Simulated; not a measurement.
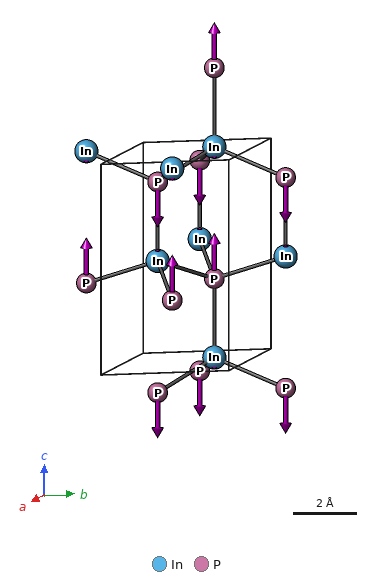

Lattice vibrations of a crystal of InP, space group P6₃mc (No. 186), at the zone centre. The optical levels lie at 49 (×2), 161, 292, 297 (×2), 297 (×2), 326 cm⁻¹. One mode is drawn. Displacements are drawn as purple arrows; their common scale and sign are arbitrary. Style: ball-and-stick. Shown: the cell of the calculation, slightly off an axis.

Theory: DFT PBE, scalar-relativistic, plane waves, PAW. Settings: plane-wave cutoff 420 eV; k-point mesh 6 × 6 × 4; occupations gaussian; smearing width 0.05 eV; no spin polarisation.

Frequencies are those without the non-analytic (LO–TO) term.

**To which level does it belong?**

The level at 326 cm⁻¹. This is the B₁ mode, the highest optical level, silent by symmetry (neither infrared- nor Raman-active). All motion is along c; atoms of one kind move against one another, with no net shift of any sublattice; it stretches short In–P bonds (2.56 Å); the kinetic energy is shared as P 98 %, In 2 %.

The PBE phonon run behind this needed 14 s on 2 threads of Intel Xeon Platinum 8488C (Sapphire Rapids), with a peak memory of 0.45 GiB. The host was shared with other jobs. The program was a development build.
